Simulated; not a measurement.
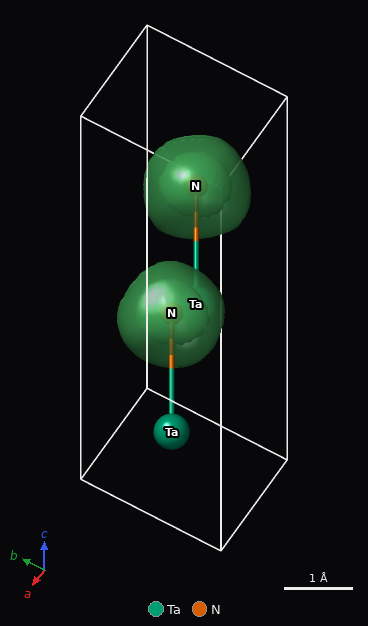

Figure. TaN. Isosurface of the electron localisation function at 0.75 (green), seen at an oblique angle. Only the valence region is drawn (cores and ρ < 0.01 e/Å³ removed). Sticks mark near contacts.

Space group P6₃mc.

Computed with DFT, LDA, PAW with the program's default frozen-core files, scalar-relativistic; relaxation of cell and atoms.

Input

```
crystal:
  lattice:
    - [3.04999999998, 0.0, 0.0]
    - [-1.52499999999, 2.64137748153, 0.0]
    - [0.0, 0.0, 4.94]
  atoms:
    - { symbol: Ta, position: [0.333333333333, 0.666666666667, 0.0] }
    - { symbol: Ta, position: [0.666666666667, 0.333333333333, 0.5] }
    - { symbol: "N", position: [0.333333333333, 0.666666666667, 0.385] }
    - { symbol: "N", position: [0.666666666667, 0.333333333333, 0.885] }
kpoints:
  mp_grid: { grid: [12, 12, 8] }
scf:
  occupations: { method: fermi_dirac, width: 0.1 }
hamiltonian:
  xc: lda
  pseudopotentials: { kind: paw }
relax:
  f_tol: 0.002
  max_steps: 80
  cell: {}
output:
  forces: true
  stress: true
  write_density: true
  write_potential: true
  elf: true
  volumetric_format: npy
```

Run with:

```sh
dft run input.yaml --threads 1 --pin off --max-ram 3072MiB --backend cpu --events-out ev --progress --plain --runs-dir out
```

Below, planes, directions and counts refer to the conventional cell (a = 3.10 Å, b = 3.10 Å, c = 6.01 Å, α = 90.00°, β = 90.00°, γ = 120.00°).

The fields are those of the relaxed geometry.

What do the ELF domains correspond to?

At this value the surface marks out two regions wrapped around N (the valence shell of each), counted in one cell of 4 atoms. Any copies at cell faces, edges or corners count once.

Values along some short contacts:
Ta–N (1.96 Å): the ELF peaks at about 0.85 in the valence shell of N, 0.6 Å from its nucleus, and drops to about 0.30 between the two atoms. Ta–Ta (3.10 Å): the ELF is about 0.30 at the midpoint.

Metal or insulator at this level of theory?

It has no gap at the Fermi level in this calculation; for some compounds with open d or f shells that is a failure of the functional, or of the magnetic order tried, and not a property.

Cost: the LDA relaxation behind this (4 atoms in its input) took 1.7 min of wall time on one thread of Intel Xeon Platinum 8488C (Sapphire Rapids), with a peak memory of 0.46 GiB. The host was shared, so the time is rough. The program was a development build.
